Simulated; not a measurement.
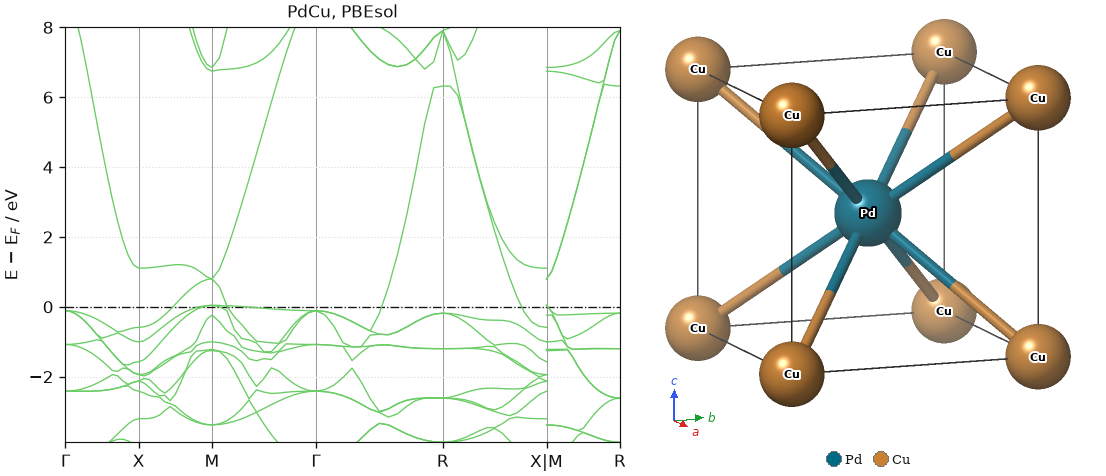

Band structure, beside the structure. Energies are counted from the Fermi level.

System: CsCl-type PdCu, space group Pm-3m, 2 atoms in the cell; cubic a = 2.988 Å.

Computed with an electronic-structure code: PBEsol, built-in PAW, no spin polarisation, no spin-orbit coupling, 9×9×9 k mesh, 420 eV cutoff, Fermi-Dirac smearing of 0.05 eV.

Is there a gap at the Fermi level?

A metal: bands cross the Fermi level along this path.

The PAW data sets were made with another functional. The cell is at −5 GPa in this functional.

Time and hardware: the PBEsol band structure behind this (2 atoms in its input) took 1.7 s of wall time on 2 threads of Arm Neoverse V1, with a peak memory of 0.26 GiB. The host was shared, and the program was a development build.
